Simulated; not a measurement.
# Calculations on TiSi₂

**1. Relaxation**

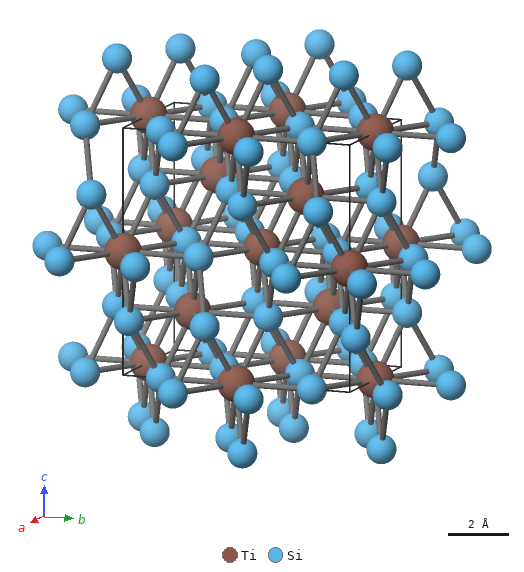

Starting structure of solid TiSi₂ (set up in Fddd). A ball-and-stick model of the conventional cell (4 times the calculation's cell), seen slightly off an axis. Lengths and directions refer to the drawn axes.

The calculation used DFT r2SCAN, scalar-relativistic, plane waves, PAW.

Input file:
```yaml
crystal:
  lattice:
    - [0.0, 4.118, 4.2615]
    - [2.3865, 0.0, 4.2615]
    - [2.3865, 4.118, 0.0]
  atoms:
    - { symbol: Ti, position: [0.75, 0.75, 0.75] }
    - { symbol: Ti, position: [0.5, 0.5, 0.5] }
    - { symbol: Si, position: [0.083, 0.417, 0.083] }
    - { symbol: Si, position: [0.417, 0.083, 0.417] }
    - { symbol: Si, position: [0.167, 0.833, 0.167] }
    - { symbol: Si, position: [0.833, 0.167, 0.833] }
basis:
  ecutwfc: 500
kpoints:
  mp_grid: { grid: [10, 10, 10] }
hamiltonian:
  xc: r2scan
scf:
  occupations: { method: gaussian, width: 0.1 }
output:
  forces: true
  stress: true
  eigenvalues: true
relax:
  adjacent_minimum: "off"
  f_tol: 0.005
  max_steps: 80
  cell: { stress_tol: 0.05 }
```

Launched with:
```bash
dft run input.yaml --threads 2 --pin off --max-ram 5120MiB --backend cpu --events-out ev --progress --plain --runs-dir out
```

### Where does the relaxation end?

After 4 accepted moves (5 points after the start) the energy has fallen by 2.9 meV per atom. The largest force component goes from 0.23 to 0.00016 eV/Å. Pressure: −0.01 GPa at the start and 0.01 GPa at the end. At 1 point the geometry stayed and the basis and grid were re-selected for the new cell (energy shift of less than 0.05 meV per atom at most each time). The largest moves relative to the cell, 0.036 Å, are those of Si3, Si4, Si5 and Si6. Si5 goes along −b. Ti stays in place. The drawn cell changes at constant volume: a 4.773 → 4.781 Å (+0.2 %), b 8.236 → 8.232 Å (0.0 %), c 8.523 → 8.516 Å (−0.1 %). Near-neighbour distances that change, for instance: Ti1–Si3 2.743 → 2.777 Å, Si3–Si5 2.538 → 2.519 Å, Ti1–Si3 (another image) 2.754 → 2.740 Å, Ti1–Si5 2.536 → 2.545 Å. The space group stays Fddd (No. 70).

**2. Relaxation**

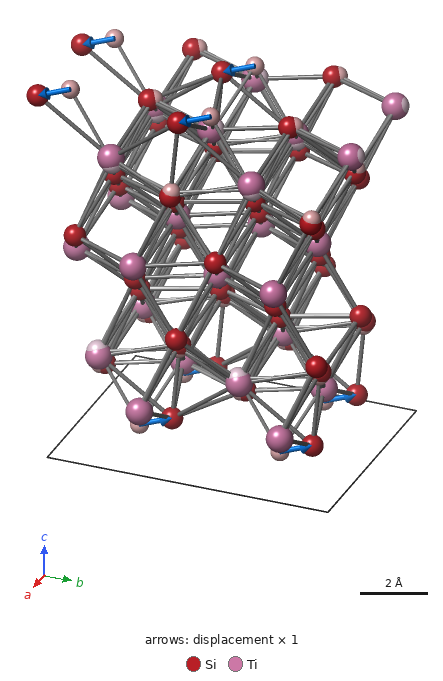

This is a relaxation of a slab of composition TiSi₂ (cut from the Fddd phase). The starting structure is drawn faded, the final one solid; blue arrows show the displacements, at their true length.

The picture is a ball-and-stick view of the 2 × 2 repeat of the cell, outlined in the plane, without the vacuum (origin shifted), seen from a free direction.

Case: (1 1 1) slab, atoms relaxed. The slab is the (1 1 1) face of TiSi2.

Computed with an electronic-structure code, DFT r2SCAN, scalar-relativistic, plane waves, PAW. Set-up: plane-wave cutoff 500 eV; k-point mesh 8 × 7 × 1; occupations gaussian; smearing width 0.1 eV; no spin polarisation; dipole correction; atoms relaxed in a fixed cell; force threshold 0.02 eV/Å; at most 60 steps.

Question: Atoms of which element are displaced furthest, and by how much?

Answer: Silicon: up to 1.08 Å, against 0.14 Å for titanium.

Question: Describe the change and its energy.

Answer: The largest moves relative to the structure's centre, 1.08 Å, are those of Si atoms. By element the largest moves are Si 1.08 Å, Ti 0.14 Å. The lattice vectors keep their values. Some distances before and after: Si–Ti 4.232 → 3.195 Å, Si–Si 3.193 → 2.397 Å, Si–Si 2.789 → 2.351 Å, Si–Ti 2.545 → 2.883 Å. New near contacts form, among them: Si–Ti (4.23 → 3.20 Å). Among the angles between lasting bonds that change: Ti–Si–Ti 119.3° → 133.5°, Ti–Si–Ti 119.3° → 126.2°, Ti–Si–Ti 73.6° → 70.0°. The energy falls by 2.119 eV per cell of the calculation in 9 geometry steps. The largest force component goes from 1.4 to 0.012 eV/Å.

**3. A change**

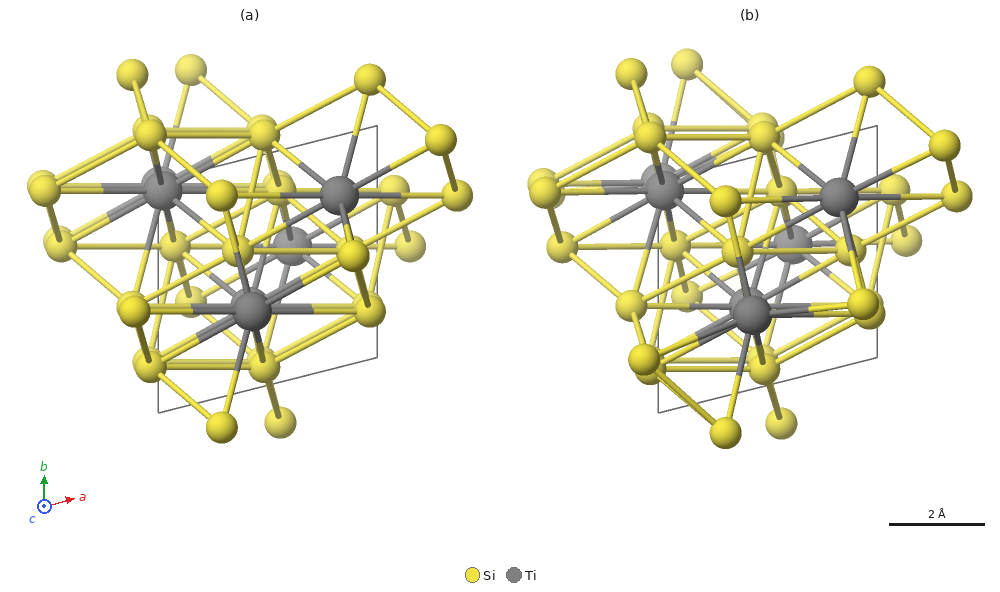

Left: a (1 1 1) slab of TiSi₂ as cut from the relaxed bulk. Right: the same structure after one change, at the same scale. Style: ball-and-stick. Shown: the cell of the calculation, outlined in the plane, without the vacuum, along the c axis.

Computed with an electronic-structure code, DFT r2SCAN, scalar-relativistic, plane waves, PAW. Settings: plane-wave cutoff 500 eV; occupations gaussian; smearing width 0.1 eV; no spin polarisation. The k-mesh is chosen for each cell (8×7×9, 8×7×1).

The atoms of the slab are relaxed at the bulk's in-plane cell.

Question: How do the computed properties respond?

Answer: The surface energy (mean of the two faces) falls from 2.38 to 1.62 J/m². The top spacing, between the Si and Si planes, goes from 0.93 to 0.64 Å (−31.3 %), the bottom one (Si to Si) from 0.93 to 0.64 Å (−31.3 %). The cell doesn't change. The largest moves relative to the structure's centre, 1.08 Å, are those of Si atoms. Largest moves by element: Si 1.08 Å, Ti 0.14 Å. Near-neighbour distances before and after: Si–Ti 4.232 → 3.195 Å, Si–Si 3.193 → 2.397 Å, Si–Si 2.789 → 2.351 to 2.804 Å, Si–Ti 2.545 → 2.487 to 2.883 Å.

Wall time of the runs, where recorded: r2SCAN single point (2 runs, 6 to 18 atoms), 29 s to 2.9 min each on 2 threads of Intel Xeon Platinum 8259CL (Skylake/Cascade Lake); r2SCAN cell relaxation (6 atoms), 2.5 min on 2 threads of Arm Neoverse V1; r2SCAN relaxation (18 atoms), 26 min on 2 threads of Intel Xeon Platinum 8259CL (Skylake/Cascade Lake). The times give a sense of scale, and aren't a controlled comparison. The hosts were shared with other jobs. The program was a development build.
